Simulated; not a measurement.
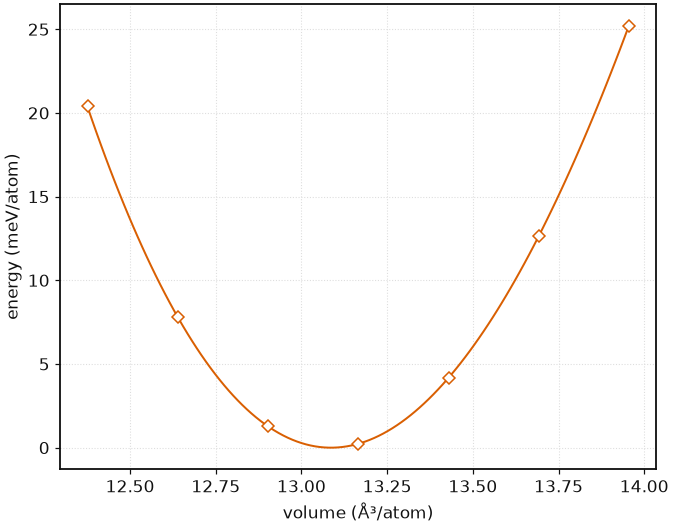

Plotted: energy against volume.

Method: all-electron LAPW DFT, collinear spins; energies at scaled volumes of the given cell, shape and fractions fixed, counted from the fit's minimum, third-order Birch-Murnaghan fit. Level: PBEsol, collinear spin.

Q: For which of these solids was it computed?
A. Ni, Fm-3m (No. 225)
B. Si₂Ni, Fm-3m (No. 225)
C. CoSi₂, Fm-3m (No. 225)

A: B, Si₂Ni: energy from 0.23 meV/atom to 25.20 meV/atom, V0 13.09 Å³/atom, B0 155 GPa. The others give: CoSi₂, energy from 0.12 meV/atom to 47.84 meV/atom, V0 12.5 Å³/atom, B0 194 GPa; Ni, energy from 0.69 meV/atom to 33.40 meV/atom, V0 10.38 Å³/atom, B0 232 GPa.

For CoSi₂, limits of the calculation: the program warns: seeded moment not kept.

For Si₂Ni, limits of the calculation: the program warns: seeded moment not kept.

Cost: 3 timed runs behind this (PBEsol equation of state) took 60 to 75 s of wall time each, on 2 to 4 threads of various Arm Neoverse and Intel Xeon processors. The hosts were shared, and the program was a development build.
